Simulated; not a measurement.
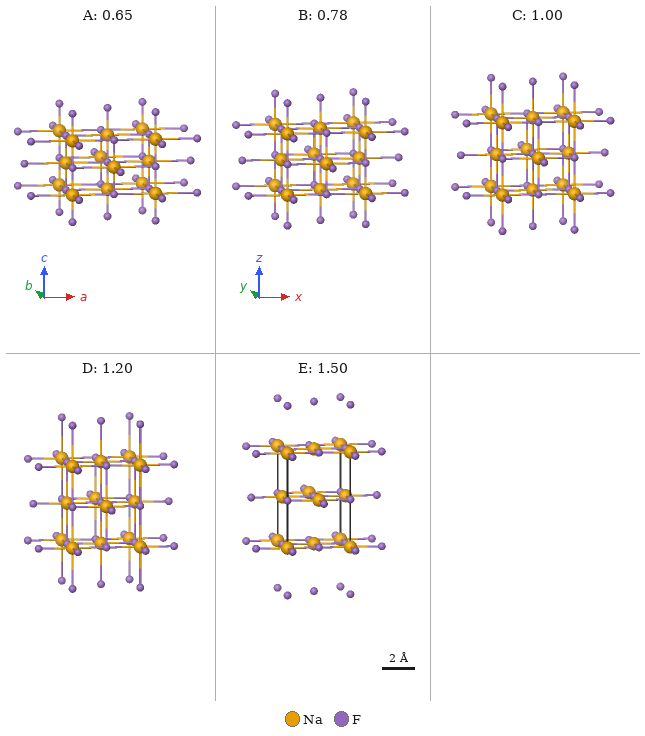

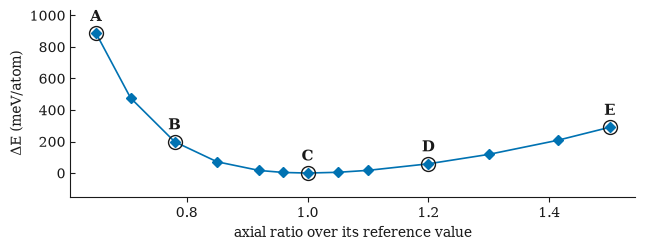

Energy scan for solid NaF (Fm-3m), in which the ratio of the cell's length along z to its lengths across, counted as 1 for the reference, is changed at fixed volume (a tetragonal or Bain path), with the atoms kept at their fractional coordinates. x, y and z are the Cartesian axes of the input. The lettered frames are marked on the plot. A ball-and-stick model of the conventional cell (4 times the calculation's cell), seen along the b axis, with a slight tilt. Lengths and directions refer to the drawn axes.

Theory: DFT r2SCAN, scalar-relativistic, plane waves, PAW. Set-up: plane-wave cutoff 500 eV; k-point mesh 10 × 10 × 10; occupations gaussian; smearing width 0.05 eV; no spin polarisation. Energies (free energies at the smearing named) are counted from the cell as listed in its source, which wasn't relaxed.

What does the scan show?

Answer. Of the computed points the lowest is at the relative ratio 1.00, 0 meV/atom. The end points stand at 885 meV/atom (0.65) and 290 meV/atom (1.50). The unrelaxed reference is under a pressure of −1.7 GPa. The distortion takes the space group from Fm-3m to I4/mmm. At the relative ratio 1.50 the cell of the drawing goes a 4.647 → 4.059 Å, b 4.647 → 4.059 Å, c 4.647 → 6.089 Å.

The computed points:

```
axial ratio over its reference value  ΔE (meV/atom)
                               0.650            885
                               0.707            476
                               0.780            198
                               0.850             72
                               0.920             16
                               0.960              4
                               1.000              0
                               1.050              5
                               1.100             17
                               1.200             58
                               1.300            118
                               1.414            208
                               1.500            290
```

Cost: 13 of the runs behind this (r2SCAN single point; inputs of 2 atoms) took 1.2 to 2.4 s of wall time each (median 2.1 s), on one thread (processor not recorded). The program was a development build.
